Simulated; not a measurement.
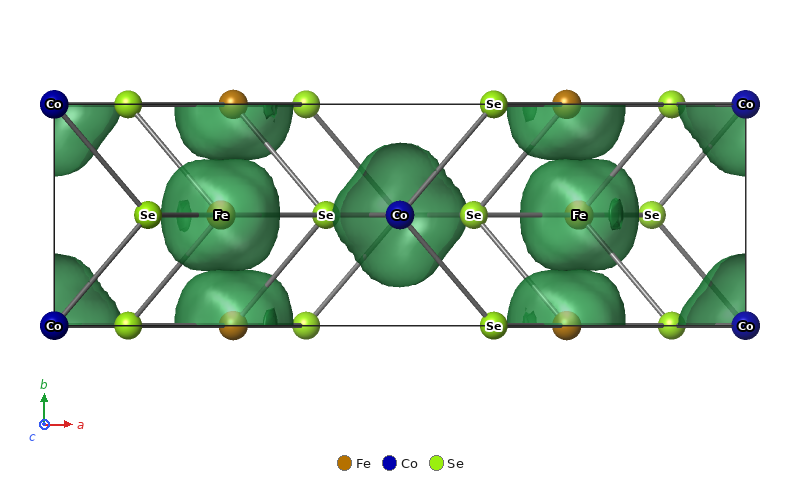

Figure. Fe₂CoSe₄. Density of the Kohn–Sham states from −1.2 to 0.0 eV about the Fermi level (the filled states just under the Fermi level), scaled to one electron a cell: green surface at 0.01 1/Å³, in the conventional cell seen along the c axis.

Space group C2/m; spin-polarised. Net moment 3.9 μB in the 7-atom cell of the calculation; not all magnetic orders were tried. The cell comes from a database of computed structures, not from a measurement.

The calculation used DFT PBE, scalar-relativistic, plane waves, PAW.

In a PAW calculation such maps are meaningful between the atoms, not at the nuclei.

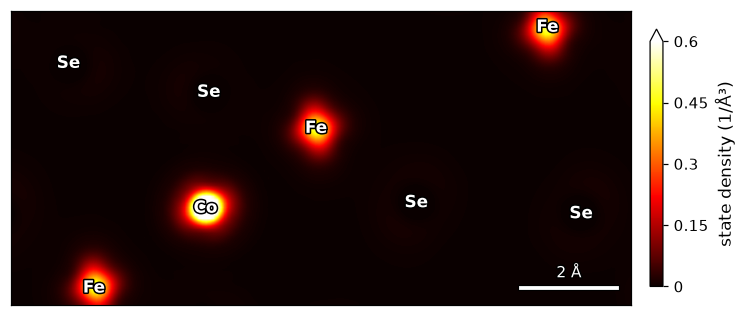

The same field as a map on the (010) plane of the conventional cell.

**Describe these states.**

Projected on a minimal set of atomic orbitals (Löwdin), they are Fe 3d (45 %), Co 3d (35 %) and Se 4p (15 %).
In space (atomic cells sized by Bader volumes) the density divides as Fe about 45 %, Co about 35 % and Se about 25 %.
Its net spin polarisation is −11 % (up less down).
Little of the density lies between the atoms' surroundings.

Cost of the run: 2.8 min on 2 threads of Arm Neoverse N1, with other jobs on the host, peak memory 1.3 GiB.
